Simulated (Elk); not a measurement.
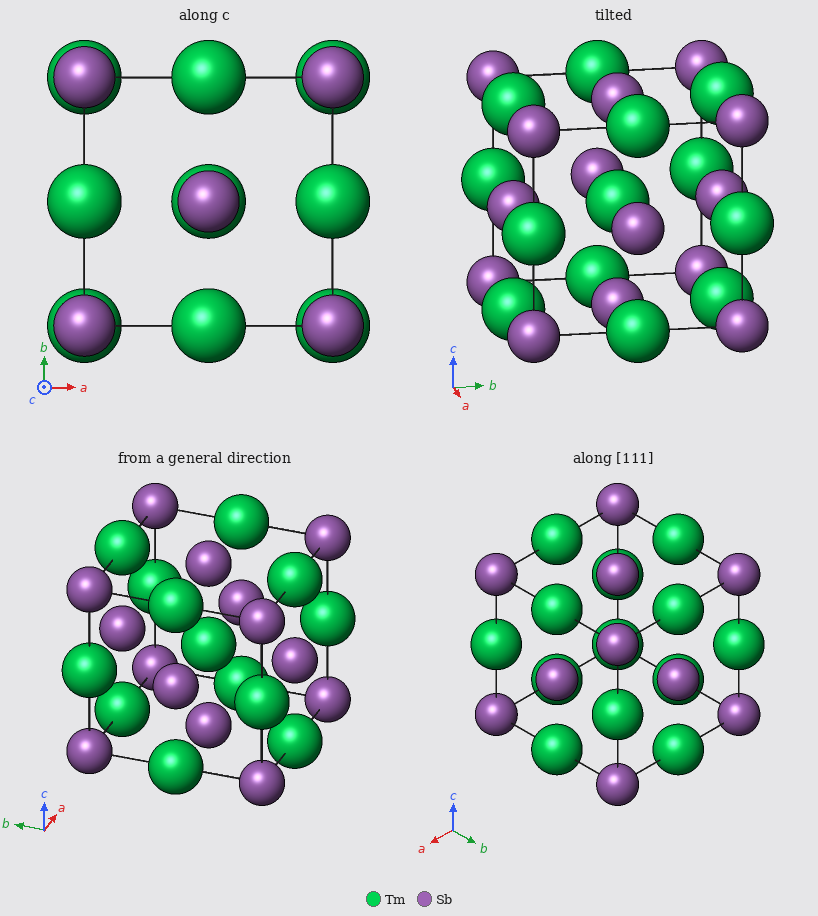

Crystal structure, spheres-only style, seen along the c axis, slightly off an axis, from a general direction and along [111]. Atoms at the boundary of the conventional unit cell (the box) are drawn once for each face, edge or corner they touch.

### What ratio of elements does the structure have?

TmSb. The cell holds 4 Tm, 4 Sb, counting shared atoms by their share.

### To which lattice type does it belong?

Face-centred cubic.

### Name the space group.

Fm-3m (No. 225), with Tm on 4b and Sb on 4a.

### Which prototype does it follow?

Rock salt (NaCl type).

The structure was taken from a structure listed in the Materials Project. Earlier steps of the study may have refined or changed the cell and positions. Elk was used for an electronic-structure calculation on it.

Timing: the Elk run behind this (2 atoms in its input) took 5 min of wall time on one thread (processor not recorded).
